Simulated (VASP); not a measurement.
## Energy of NbIr along an even scaling of the cell

System: NbIr (P4/mmm, 2 atoms in the cell).
Method: Kohn-Sham DFT of a periodic cell, PBE, VASP PAW PBE potentials, recommended, no spin polarisation (VASP 6.6.1).

The 7 runs differ only in the geometry, by an even scaling of the cell at fixed fractional positions. The structure derives from an entry of the Crystallography Open Database.

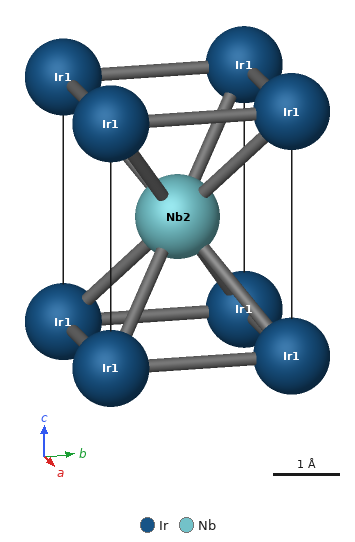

Figure 1. The structure of run 4 (ball-and-stick view of the cell of the calculation, seen slightly off an axis; atoms are numbered from 1 in the order of the input).

## INCAR of run 4
```
SYSTEM = NbIr
  PREC = Accurate
  ENCUT = 520
  EDIFF = 1E-7
  ISMEAR = -1
  SIGMA = 0.05
  LREAL = .FALSE.
  LASPH = .TRUE.
  NELM = 100
  ALGO = Normal
  ISIF = 2
  LWAVE = .FALSE.
  LCHARG = .FALSE.
  GGA = PE
  NBANDS = 18
```

## KPOINTS of run 4
```
regular mesh
0
G
  9 9 7
  0 0 0
```

## POSCAR of run 4
```
NbIr
1.0
    2.8503474350      0.0000000000      0.0000000000
    0.0000000000      2.8503474350      0.0000000000
    0.0000000000      0.0000000000      3.8610000000
Ir Nb
1 1
Direct
    0.0000000000      0.0000000000      0.0000000000
    0.5000000000      0.5000000000      0.5000000000
```

Command:
```bash
cat potpaw_PBE.64/Ir/POTCAR potpaw_PBE.64/Nb_sv/POTCAR > POTCAR
mpirun -np 1 vasp_std > vasp.out
```

Run 6 has the same physical settings and fractional positions; its lattice vectors (Å) are:
```
   2.887856    0.000000    0.000000
   0.000000    2.887856    0.000000
   0.000000    0.000000    3.911808
```

## Results, with one run withheld

```csv
run,volume per atom (Å³),"free energy per atom, from the lowest run given (meV)",pressure (GPa)
1,14.743,98.79,26.25
2,15.057,54.63,18.78
3,15.371,24.38,12.06
4,15.684,6.58,6.03
5,15.998,0.00,0.61
6,16.312,?,?
7,16.625,16.01,−8.63
```

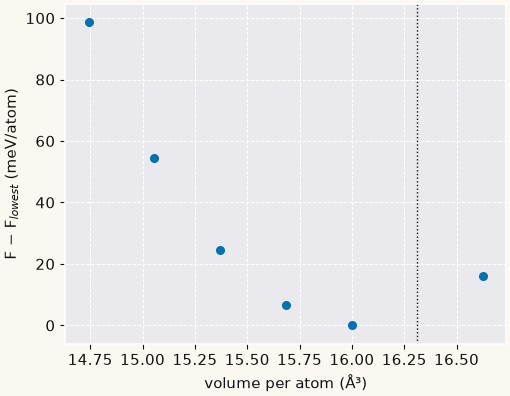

Figure 2. Free energy per atom of the runs given; the dotted line marks run 6.

What should run 6 give?

A cubic polynomial in V^(−2/3) (the Birch–Murnaghan form), fitted to the 6 runs given, misses them by at most 0.02 meV per atom. With x = V^(−2/3) − 0.16045 Å⁻², it reads F = 12.274 + 7678 x + 1.195e+06 x² + 1.3957e+06 x³ (meV per atom). At run 6 it gives 3.48 meV per atom, and the run itself gives 3.48. The slope of the fit gives a pressure −dF/dV of −4.18 GPa there, and the run prints −4.26 GPa. The two needn't agree exactly: the fit is approximate, and the printed stress carries an error of its own. The fit has its minimum at 16.041 Å³ per atom, where V d²F/dV² gives 259 GPa. Cell shape and fractional positions are held, so this is the stiffness under even scaling; the relaxed bulk modulus wasn't computed.

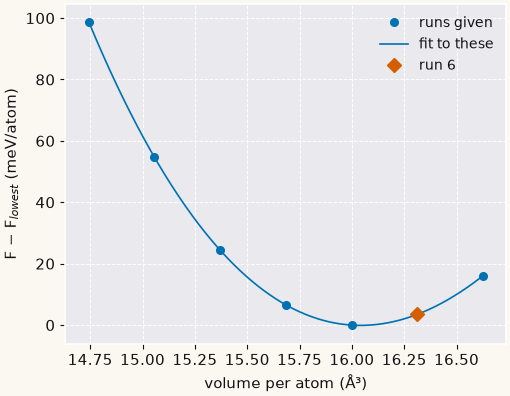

Figure 3. The fit and the withheld run.

## OSZICAR and lines of OUTCAR (run 6)
```
N       E                     dE             d eps       ncg     rms          rms(c)
DAV:   1     0.223739216058E+03    0.22374E+03   -0.11662E+04  2168   0.125E+03
DAV:   2    -0.775258641739E+01   -0.23149E+03   -0.22403E+03  2312   0.440E+02
DAV:   3    -0.208237828730E+02   -0.13071E+02   -0.12751E+02  3866   0.894E+01
DAV:   4    -0.212673307389E+02   -0.44355E+00   -0.43997E+00  2830   0.136E+01
DAV:   5    -0.212870816604E+02   -0.19751E-01   -0.19724E-01  3422   0.277E+00    0.122E+01
DAV:   6    -0.203238950840E+02    0.96319E+00   -0.16896E+00  2846   0.138E+01    0.372E+00
DAV:   7    -0.202100408857E+02    0.11385E+00   -0.87586E-01  3520   0.820E+00    0.213E+00
DAV:   8    -0.201615359461E+02    0.48505E-01   -0.22616E-01  2882   0.405E+00    0.107E+00
DAV:   9    -0.201603632388E+02    0.11727E-02   -0.95431E-03  2496   0.105E+00    0.439E-01
DAV:  10    -0.201602847335E+02    0.78505E-04   -0.29791E-03  3236   0.550E-01    0.363E-02
DAV:  11    -0.201603096967E+02   -0.24963E-04   -0.16499E-04  2978   0.111E-01    0.135E-02
DAV:  12    -0.201603122684E+02   -0.25718E-05   -0.11240E-05  3542   0.399E-02    0.734E-03
DAV:  13    -0.201603117552E+02    0.51321E-06   -0.89405E-07  2760   0.993E-03    0.211E-03
DAV:  14    -0.201603115941E+02    0.16110E-06   -0.78428E-08  1494   0.373E-03    0.272E-04
DAV:  15    -0.201603115738E+02    0.20283E-07   -0.11666E-08  1398   0.129E-03
   1 F= -.20160312E+02 E0= -.20151757E+02  d E =-.171086E-01
[... from OUTCAR:]
  free energy    TOTEN  =       -20.16031157 eV
  energy without entropy =      -20.14320300  energy(sigma->0) =      -20.15175729
 E-fermi :  10.4829     XC(G=0): -13.0893     alpha+bet :-17.4417
  free  energy   TOTEN  =       -20.1603115738 eV
  energy  without entropy=      -20.1432030005  energy(sigma->0) =      -20.15175729
```

Notes: Spin–orbit coupling is left out, which matters for Ir.

Wall-clock times with 2 atoms in the input: PBE single point, 44 s; PBE equation of state (6 runs), 50 to 56 s each. They ran on one MPI rank of Intel Xeon Platinum 8488C (Sapphire Rapids). This isn't a like-for-like benchmark. The hosts were shared with other jobs, which can slow a run.
